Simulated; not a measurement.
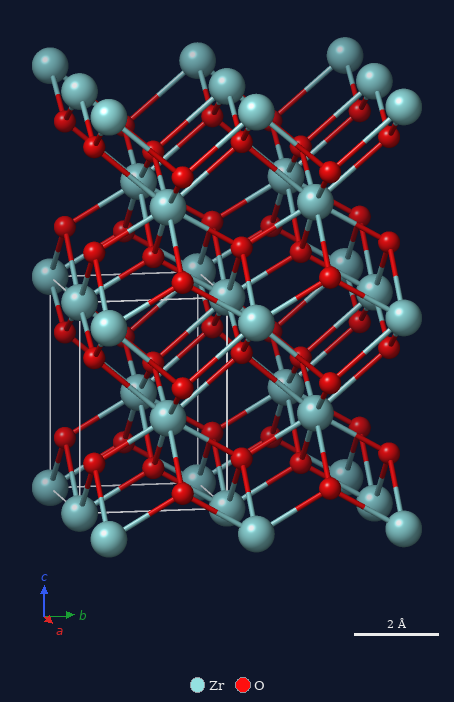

Figure 1. The structure as given in the input (ball-and-stick view of the cell of the calculation, repeated 2 × 2 × 2, seen slightly off an axis).

# Run report: ZrO₂, field-gradient calculation

System: ZrO₂ (6 atoms in the cell).
Method: DFT, PBE, PAW with the program's default frozen-core files, scalar-relativistic, no spin polarisation.

The structure derives from an entry of the Crystallography Open Database. It belongs to a series of runs on one base structure; here: zz strain of -1 %, PAW files.

### The input
```yaml
crystal:
  lattice:
    - [3.5961, 0.0, 0.0]
    - [0.0, 3.5961, 0.0]
    - [0.0, 0.0, 5.12523]
  atoms:
    - { symbol: Zr, position: [0.0, 0.0, 0.0] }
    - { symbol: Zr, position: [0.5, 0.5, 0.5] }
    - { symbol: O, position: [0.0, 0.5, 0.203] }
    - { symbol: O, position: [0.0, 0.5, 0.703] }
    - { symbol: O, position: [0.5, 0.0, 0.297] }
    - { symbol: O, position: [0.5, 0.0, 0.797] }
kpoints:
  mp_grid: { grid: [6, 6, 4] }
scf:
  occupations: { method: fermi_dirac, width: 0.01 }
hamiltonian:
  xc: pbe
  pseudopotentials: { kind: paw }
output:
  forces: true
  stress: true
  eigenvalues: true
  efg: { contact_densities: true }
  write_density: true
  write_potential: true
  elf: true
  volumetric_format: npy
```

Run as:
```bash
dft run input.yaml --threads 2 --pin off --max-ram 6144MiB --backend cpu --events-out ev --progress --plain --runs-dir out
```

### The program's output
```
Zr: output.efg is read without spin–orbit coupling, which moves field gradients at and beside such atoms by some per cent and up to a factor of two; PAW files take it under magnetization.noncollinear and magnetization.spin_orbit
Engine: dft, x86_64-unknown-linux-gnu
Pseudopotentials: kind: paw
Pseudopotential: Zr, paw, valence charge 12, recommended cutoff 420 eV (normal), Zr.paw
Pseudopotential: O, paw, valence charge 6, recommended cutoff 420 eV (normal), O.paw
Functional definition: PBE
  parameter kappa = 0.804
  parameter beta = 0.06672455060314922
  exchange = pbe_x(kappa = kappa, mu = beta*pi^2/3)
  correlation = pbe_c(beta = beta)
Crystal: 6 atoms, lattice volume = 66.279 Å³
Basis set: ecut = 420 eV, 1281 PW (Γ), exchange–correlation on 50×50×72 points (8 copies of the dense FFT grid, shifted against one another)
Bands: 30, of which v1, the nominal top of the filled ones, is band 24 counted from 1 (23 counted from 0)
Symmetry: 16 space group operations
Space group: P42/nmc (ITA 137), of the structure as read, at distance tolerance 4.0e-5 Å
k-points: 30 of 144
Non-local potential: Zr, projectors of the file, l = 0: 3, l = 1: 2, l = 2: 2, l = 3: 2
Non-local potential: O, projectors of the file, l = 0: 2, l = 1: 2, l = 2: 1
PAW form: soft (Blöchl's): semilocal exchange-correlation on the pseudo side does not see the compensation charge
PAW one-centre angular grid: Zr, 590 points (default); XC on 64 Gauss nodes
PAW one-centre angular grid: O, 110 points (default); XC on 64 Gauss nodes
Initial density: superposition of atomic densities (neutral atoms: chi_scale 0, normalization atom), corrected by the library's trained network
Initial wavefunctions: pseudopotential atomic-orbital guess
Functional: x = pbe(κ = 0.804, μ = 0.2195149727645171), c = pbe(β = 0.06672455060314922)
SCF iter   1: F=—  HF=-10647.769882 eV  |F-HF|=—  |Δ(HF+E_count)|=         —  Δρ=3.30e-3  dr2=1.60e-3  ethr=1.77e-3  ⟨swp⟩=5.8  Hψ=3742  notcnv=0
preconditioner: auto → Resta (q_TF=auto, 2.585 Å⁻¹)  ε∞=4.2  [insulator: Δε(μ)=3.942 eV  Ē_g=16.818 eV  σ=0.010 eV  W_gap=1.00  n_scr=20 (ndim 8)  ℏωp=30.3 eV  f_vac=0.018  D(μ)=0.00/eV (n_scr^D=0)  ε∞_Penn≈4.2]
SCF iter   2: F=—  HF=-10647.769617 eV  |F-HF|=—  |Δ(HF+E_count)|=   2.64e-4  Δρ=1.69e-3  dr2=4.30e-4  ethr=3.33e-6  ⟨swp⟩=2.0  Hψ=1979  notcnv=0  defer=60
SCF iter   3: F=—  HF=-10647.769864 eV  |F-HF|=—  |Δ(HF+E_count)|=   2.47e-4  Δρ=3.00e-4  dr2=3.65e-5  ethr=8.95e-7  ⟨swp⟩=2.1  Hψ=1456  notcnv=0  defer=60
SCF iter   4: F=—  HF=-10647.769887 eV  |F-HF|=—  |Δ(HF+E_count)|=   2.29e-5  Δρ=7.96e-5  dr2=1.96e-6  ethr=7.61e-8  ⟨swp⟩=2.0  Hψ=1320  notcnv=0  defer=60
iter 5 did not close the SCF: its close was put off for the readings that it lacked (scf_convergence_deferred on its scf_iter line)
SCF iter   5: F=-10647.769889 eV  HF=-10647.769889 eV  |F-HF|=4.63e-8  |Δ(HF+E_count)|=   1.63e-6  Δρ=1.60e-5  dr2=6.60e-8  ethr=4.08e-9  ⟨swp⟩=2.7  Hψ=1582  notcnv=0  defer=60
SCF iter   6: F=-10647.769889 eV  HF=-10647.769889 eV  |F-HF|=4.94e-9  |Δ(HF+E_count)|=   5.31e-8  Δρ=4.83e-6  dr2=5.15e-9  ethr=1.38e-10  ⟨swp⟩=8.8  Hψ=5862  notcnv=0
SCF 1 converged in 6 iterations: F = -10647.769889 eV  dr2 = 5.15e-9
  greatest PAW one-centre occupation: 0.995 electrons in one spin orbital (limit 2), on the Zr atom at site 1 (counted from 0), in its partial waves of l = 0
SCF converged after 6 iterations
Free energy (F): -10647.769889 eV
Harris-Foulkes:  -10647.769889 eV  (|F-HF|=4.94e-9)
Internal energy: -10647.769889 eV  (E = F + TS)
E sigma→0 (E₀):  -10647.769889 eV
Fermi energy:    13.519343 eV
--- Per-component energies (eV) ---
  E_band       = -128.368772
  E_kinetic    = 1378.429003
  E_local      = -2311.254700  (includes V_loc(G=0)·N_el)
  E_nonlocal   = 343.005145
  E_hartree    = 764.258999
  E_xc         = -624.627730
  E_vxc        = -766.613899  (∫ρ·V_xc dr)
  E_paw        = -6538.171164  (= ΣΔE_a)
  E_vpaw       = -300.462574  (= ΣTr[D̂ρ^β])
  E_aug_tail   = 0.010059  (compensation charges beyond the density's cutoff)
  E_ewald      = -3659.419501
  E_smearing   = -0.000000  (= −TS)
  E_closure    = -0.000000  (closes the sum)
  Σ components = -10647.769889   (vs F -10647.769889, Δ=0.00e0)
--- Forces (eV/Å), atoms counted from 1 ---
  atom   1  Zr    -0.00000000     0.00000000     0.00000000
  atom   2  Zr     0.00000000     0.00000000     0.00000000
  atom   3  O      0.00000000     0.00000000     0.03486424
  atom   4  O     -0.00000000     0.00000000     0.03486424
  atom   5  O     -0.00000000     0.00000000    -0.03486424
  atom   6  O      0.00000000     0.00000000    -0.03486424
  max |Σ_I F_I| component: 2.08e-17 eV/Å
--- Stress (GPa, compression-positive) ---
        6.272074       0.000000      -0.000000
        0.000000       6.272074       0.000000
       -0.000000       0.000000      10.525713
  P = ⅓ Tr σ = 7.6900 GPa (76.900 kbar)
--- PAW observables at the nuclei: V_zz in 10²¹ V/m², potentials from the cell's mean, atoms counted from 1 ---
  atom   1  Zr V_zz =    +5.257988   η = 0.0000   by run symmetry: allowed
            electrostatic potential = -5926.593369 V   contact ρ = 490527.956906 e/Å³
  atom   2  Zr V_zz =    +5.257988   η = 0.0000   by run symmetry: allowed
            electrostatic potential = -5926.593369 V   contact ρ = 490527.956906 e/Å³
  atom   3  O  V_zz =    +1.071511   η = 0.2012   by run symmetry: allowed
            electrostatic potential = -628.936887 V   contact ρ = 2156.719297 e/Å³
  atom   4  O  V_zz =    +1.071511   η = 0.2012   by run symmetry: allowed
            electrostatic potential = -628.936887 V   contact ρ = 2156.719297 e/Å³
  atom   5  O  V_zz =    +1.071511   η = 0.2012   by run symmetry: allowed
            electrostatic potential = -628.936887 V   contact ρ = 2156.719297 e/Å³
  atom   6  O  V_zz =    +1.071511   η = 0.2012   by run symmetry: allowed
            electrostatic potential = -628.936887 V   contact ρ = 2156.719297 e/Å³
--- Band table (eV; the first three rows and the last of 30) ---
  k-point 0: bands = ["-35.8967", "-35.8368", "-14.4969", "-13.9314", "-13.9314", "-13.7940", "-13.7644", "-13.7644", "-6.1621", "-4.9480", "-4.1649", "-3.8945", "6.4072", "6.7468", "6.9009", "6.9009", "8.9996", "8.9996", "10.1882", "10.1882", "11.0134", "11.3227", "11.3227", "11.4455", "15.4776", "16.0612", "16.6579", "16.7985", "18.2648", "18.5397"]
  k-point 1: bands = ["-35.8880", "-35.8456", "-14.4063", "-13.9116", "-13.9073", "-13.9073", "-13.7891", "-13.7891", "-5.8856", "-4.8109", "-4.4906", "-4.0628", "6.9352", "7.0788", "7.0788", "7.3317", "8.4046", "8.4046", "10.0686", "10.5646", "10.6618", "10.6618", "11.3711", "11.3711", "15.6422", "16.3030", "16.5690", "16.7363", "18.9598", "19.3332"]
  k-point 2: bands = ["-35.8668", "-35.8668", "-14.1723", "-14.1723", "-13.8528", "-13.8528", "-13.8443", "-13.8443", "-5.2082", "-5.2082", "-4.4555", "-4.4555", "7.5301", "7.5301", "7.6886", "7.6886", "8.3325", "8.3325", "8.8205", "8.8205", "10.9853", "10.9853", "11.4192", "11.4192", "16.0741", "16.0741", "16.7114", "16.7114", "19.9860", "19.9860"]
  k-point 29: bands = ["-35.8324", "-35.8324", "-14.2957", "-14.2957", "-14.2957", "-14.2957", "-13.9486", "-13.9486", "-4.3455", "-4.3455", "-4.3455", "-4.3455", "7.2015", "7.2015", "7.5368", "7.5368", "9.6701", "9.6701", "9.6701", "9.6701", "10.0345", "10.0345", "11.4076", "11.4076", "16.6559", "16.6559", "17.1474", "17.1474", "18.0690", "18.0690"]
```

### File rho_z.tsv
```
# z_ang	rho[e/angstrom^3]
# format = dft-planar-average/11
# lattice	3.596100000	0.000000000	0.000000000
# lattice	0.000000000	3.596100000	0.000000000
# lattice	0.000000000	0.000000000	5.125230000
# sites	6
# site	40	0.000000000	0.000000000	0.000000000
# site	40	1.798050000	1.798050000	2.562615000
# site	8	0.000000000	1.798050000	1.040421690
# site	8	0.000000000	1.798050000	3.603036690
# site	8	1.798050000	0.000000000	1.522193310
# site	8	1.798050000	0.000000000	4.084808310
0.000000	6.772703e-1
0.142368	6.762956e-1
0.284735	6.645298e-1
0.427102	6.373752e-1
0.569470	6.233145e-1
0.711838	6.566635e-1
0.854205	7.325726e-1
0.996573	8.226983e-1
1.138940	8.998917e-1
1.281308	9.318224e-1
1.423675	8.998917e-1
1.566043	8.226983e-1
1.708410	7.325726e-1
1.850777	6.566635e-1
1.993145	6.233145e-1
2.135513	6.373752e-1
2.277880	6.645298e-1
2.420247	6.762956e-1
2.562615	6.772703e-1
2.704983	6.762956e-1
2.847350	6.645298e-1
2.989718	6.373752e-1
3.132085	6.233145e-1
3.274452	6.566635e-1
3.416820	7.325726e-1
3.559188	8.226983e-1
3.701555	8.998917e-1
3.843923	9.318224e-1
3.986290	8.998917e-1
4.128658	8.226983e-1
4.271025	7.325726e-1
4.413393	6.566635e-1
4.555760	6.233145e-1
4.698128	6.373752e-1
4.840495	6.645298e-1
4.982863	6.762956e-1
```

### File v_z.tsv
```
# z_ang	v_es[eV]	v_tot[eV]
# format = dft-planar-average/11
# xc	pbe
# density_cutoff_ev	1680
# datasets	Zr=:simpson_from_first_knot:soft	O=:simpson_from_first_knot:soft
# lattice	3.596100000	0.000000000	0.000000000
# lattice	0.000000000	3.596100000	0.000000000
# lattice	0.000000000	0.000000000	5.125230000
# sites	6
# site	40	0.000000000	0.000000000	0.000000000
# site	40	1.798050000	1.798050000	2.562615000
# site	8	0.000000000	1.798050000	1.040421690
# site	8	0.000000000	1.798050000	3.603036690
# site	8	1.798050000	0.000000000	1.522193310
# site	8	1.798050000	0.000000000	4.084808310
0.000000	1.559973e0	-9.239815e0
0.142368	1.986774e0	-8.933697e0
0.284735	3.205205e0	-7.896375e0
0.427102	4.548888e0	-6.704520e0
0.569470	5.679560e0	-5.825708e0
0.711838	6.776433e0	-4.976213e0
0.854205	7.303105e0	-4.686773e0
0.996573	6.969625e0	-5.296343e0
1.138940	6.551577e0	-5.923755e0
1.281308	6.416372e0	-6.142547e0
1.423675	6.551577e0	-5.923755e0
1.566043	6.969625e0	-5.296343e0
1.708410	7.303105e0	-4.686773e0
1.850777	6.776433e0	-4.976213e0
1.993145	5.679560e0	-5.825708e0
2.135513	4.548888e0	-6.704520e0
2.277880	3.205205e0	-7.896375e0
2.420247	1.986774e0	-8.933697e0
2.562615	1.559973e0	-9.239815e0
2.704983	1.986774e0	-8.933697e0
2.847350	3.205205e0	-7.896375e0
2.989718	4.548888e0	-6.704520e0
3.132085	5.679560e0	-5.825708e0
3.274452	6.776433e0	-4.976213e0
3.416820	7.303105e0	-4.686773e0
3.559188	6.969625e0	-5.296343e0
3.701555	6.551577e0	-5.923755e0
3.843923	6.416372e0	-6.142547e0
3.986290	6.551577e0	-5.923755e0
4.128658	6.969625e0	-5.296343e0
4.271025	7.303105e0	-4.686773e0
4.413393	6.776433e0	-4.976213e0
4.555760	5.679560e0	-5.825708e0
4.698128	4.548888e0	-6.704520e0
4.840495	3.205205e0	-7.896375e0
4.982863	1.986774e0	-8.933697e0
```

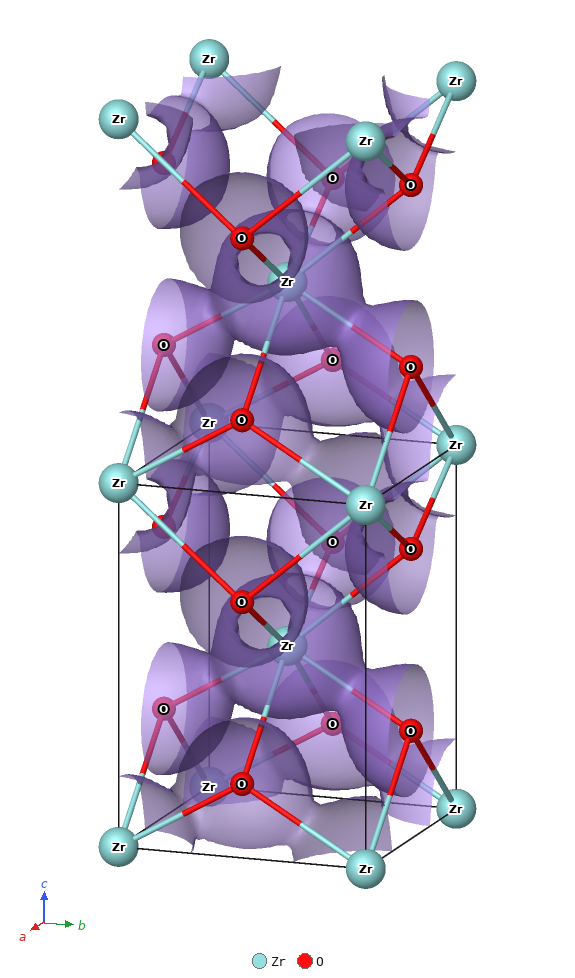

Figure 2. Isosurface of the valence electron density at 0.5 e/Å³ (purple), seen slightly off an axis. Sticks mark near contacts. The outline is the cell set on symmetry axes. At this value the density is joined into sheets; it holds about 80 % of the electrons treated as valence (semicore included). It is pinched off along the Zr–O (2.36 Å) contacts. On the grid the lowest density along these lines, outside the cores, is 0.7 e/Å³ (Zr–O, 2.08 Å) and 0.35 e/Å³ (Zr–O, 2.36 Å). Core electrons are frozen (PAW), so the fields are smoothed inside the atomic spheres.

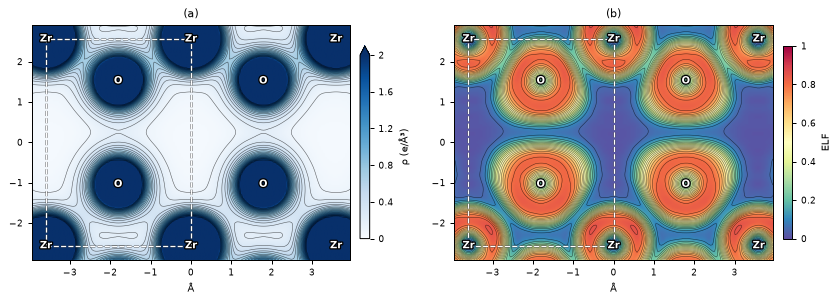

Figure 3. (a) valence pseudo-density; (b) ELF on the (010) plane of the conventional cell. The section cuts through Zr and O sites. Zr–O (2.08 Å): ρ is about 0.72 e/Å³ halfway; the ELF peaks at about 0.85 in the valence shell of O, 0.6 Å from its nucleus, and drops to about 0.25 between the two atoms. Zr–O (2.36 Å): ρ is about 0.36 e/Å³ halfway; the ELF peaks at about 0.85 in the valence shell of O, 0.6 Å from its nucleus, and drops to about 0.10 between the two atoms. Away from the nuclei the density in this plane falls to 0.02 e/Å³ at its lowest. The strong features right at Zr lie inside the PAW spheres (semicore, d or f shells) and say nothing about bonding.

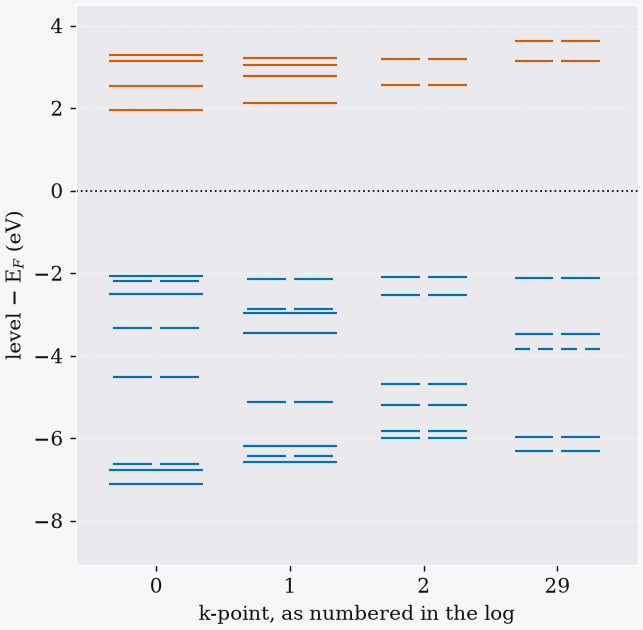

Figure 4. Kohn–Sham levels near the Fermi level (dotted) at the few k-points that the log prints; levels within 0.02 eV of each other stand side by side. Among these points the highest filled and lowest empty levels are 4.03 eV apart; the gap on the full mesh, 3.94 eV, has an edge at a point that isn't printed.

### Results in brief

| quantity | value |
| --- | --- |
| outcome | converged |
| space group (tolerance 0.01 Å) | P4₂/nmc (137) |
| electrons treated | 48 |
| free energy | −10647.7699 eV |
| Fermi energy | 13.519 eV |
| gap on the k-point mesh | 3.94 eV |
| pressure | 7.69 GPa |
| field gradient V_zz (10²¹ V/m²) | Zr 5.26, Zr 5.26, O 1.07, O 1.07, O 1.07, O 1.07 |
| largest force (length of the vector) | 0.035 eV/Å |
| hardware | 2 threads of Intel Xeon (Granite Rapids), 64 GiB of memory available, shared host |
| wall time | 2.4 s (CPU time 4 s) |
| peak memory | 0.44 GiB |

Warnings of the run: the field gradients leave out spin–orbit coupling. The cell is under a pressure of 7.7 GPa at this level, so it is not at its equilibrium volume.
